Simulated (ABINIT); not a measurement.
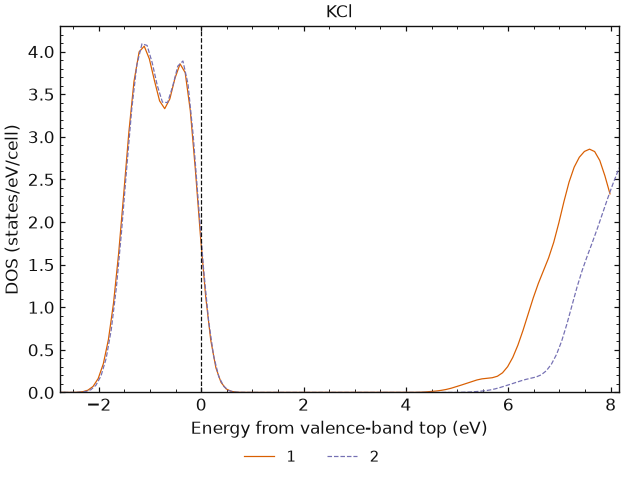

Total densities of states of CsCl-type KCl, space group Pm-3m (No. 221), 2 atoms in the cell (cubic a = 3.839 Å), by two methods on the same cell. The DOS curves are built from the levels of the k mesh with Gaussians 0.55 eV wide, which also blur the band edges; ripples of that width can come from the mesh. Each is counted from its own valence-band top.

### Which curve is which? The methods: PBEsol, r2SCAN.

1 is PBEsol; 2 is r2SCAN. PBEsol gives a gap of 4.62 eV and r2SCAN gives a gap of 5.55 eV.

Settings. PBEsol: PseudoDojo NC SR PBEsol v0.4.1 standard, no spin polarisation, no spin-orbit coupling, 7×7×7 k mesh, 1007 eV cutoff, Fermi-Dirac smearing of 0.05 eV (ABINIT). r2SCAN: JTH PAW PBE v2.0, no spin polarisation, no spin-orbit coupling, 7×7×7 k mesh, 816 eV cutoff, Fermi-Dirac smearing of 0.05 eV (ABINIT 10.8.3 (patched build)).

Gaps are the smallest over all k points computed. LDA, GGA and most meta-GGA functionals understate gaps. The usual form of KCl is rocksalt. r2SCAN: the PAW data sets were made with another functional.

Wall time of the runs with 2 atoms in the input: PBEsol band structure, 45 s; r2SCAN band structure, 81 s. They ran on 4 MPI ranks of Intel Xeon Platinum 8488C (Sapphire Rapids). Launch command: `mpirun --bind-to none -np 4 abinit run.abi > log 2>&1`. The times give a sense of scale, and aren't a controlled comparison. The hosts were shared, so the times are rough.
